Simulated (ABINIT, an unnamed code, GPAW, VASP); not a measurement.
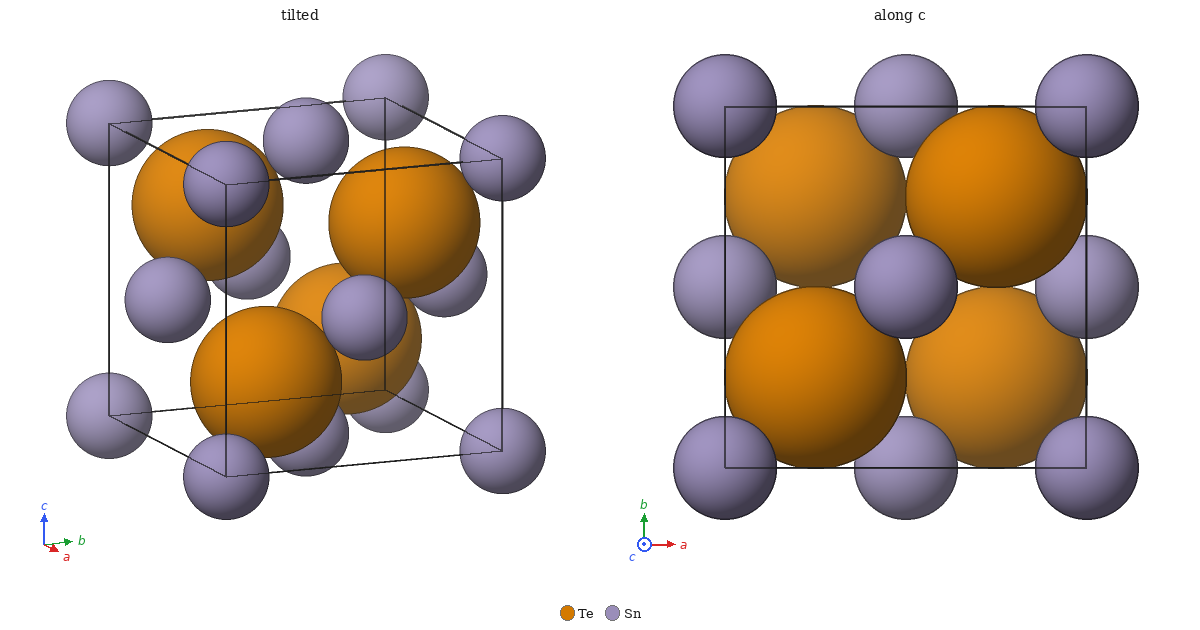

SnTe, zinc blende type, space group F-43m (No. 216), a = 7.222 Å, b = 7.222 Å, c = 7.222 Å, α = 90.00°, β = 90.00°, γ = 90.00° (47.09 Å³/atom). The crystal in a space-filling representation, seen slightly off an axis and along the c axis. One conventional unit cell is framed, with atoms on its boundary repeated. The cell is a structure listed in the Materials Project. Other forms of this composition are known.

The cell was scaled uniformly, at fixed shape and fractional positions, in four programs or potential sets. Alike in all runs: functional PBE; k mesh 7 × 7 × 7 on the run's cell of 2 atoms; occupations fermi-dirac, width 0.05 eV; no spin polarisation; no spin-orbit coupling.

Energies from the unnamed code (unnamed-code PAW soft_1):

| volume (Å³/atom) | E − E(lowest point) (meV/atom) |
| --- | --- |
| 44.265 | 13.28 |
| 45.207 | 5.51 |
| 46.149 | 1.19 |
| 47.091 | 0.00 |
| 48.033 | 1.68 |
| 48.974 | 5.95 |
| 49.916 | 12.57 |

What equilibrium volume and bulk modulus do these points give?

V0 = 47.00 Å³/atom (a0 = 7.217 Å), B0 = 24.4 GPa and B0′ = 3.7. V0 lies 0.2 % below the volume of the cell as given.

The same fit in all programs:

| program | V0 (Å³/atom) | a0 (Å) | B0 (GPa) | B0′ |
| --- | --- | --- | --- | --- |
| unnamed code (unnamed-code PAW soft_1) | 47.00 | 7.217 | 24.4 | 3.7 |
| GPAW (PAW data 1.2.1) | 46.77 | 7.206 | 24.5 | 3.7 |
| VASP (PBE potentials, release 64 Te, Sn_d) | 47.00 | 7.218 | 24.4 | 3.8 |
| ABINIT (JTH PAW PBE v2.0) | ? | ? | ? | ? |

What does ABINIT (JTH PAW PBE v2.0) give?

V0 = 47.01 Å³/atom, a0 = 7.218 Å, B0 = 24.2 GPa and B0′ = 3.2. The other rows span 46.77 to 47.00 Å³/atom and 24.4 to 24.5 GPa.

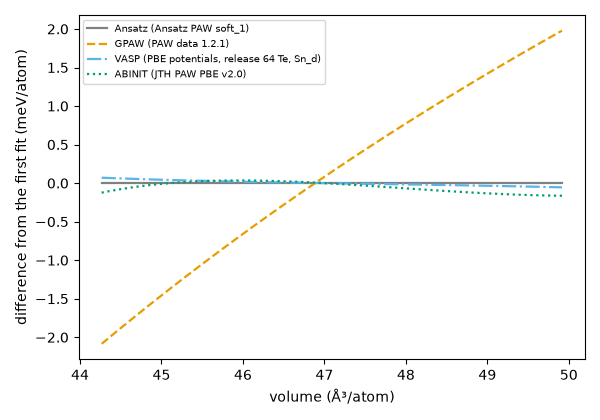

Each fitted curve, counted from its own minimum, less that of the unnamed code (unnamed-code PAW soft_1). With one functional throughout, the spread comes from potentials, basis sets and numerical settings; B0′ is uncertain by a few tenths over so narrow a range.

Cost of the runs:

- unnamed code: 17 s of wall time on 1 thread of an Intel Xeon at 2.3 GHz.
- GPAW: on 1 thread of an Arm Neoverse V2, started by `OMP_NUM_THREADS=1 python run.py`.
- VASP: on 1 core of an Intel Xeon 6975P-C (Granite Rapids), started by `mpirun -np 1 vasp_std > vasp.out`.
- ABINIT: on 1 thread of an Intel Xeon 6975P-C (Granite Rapids), started by `abinit run.abi > log 2>&1`.

A single run on a host shared with other jobs, which can slow it, covers the whole scan over volumes. The unnamed code was a development build.
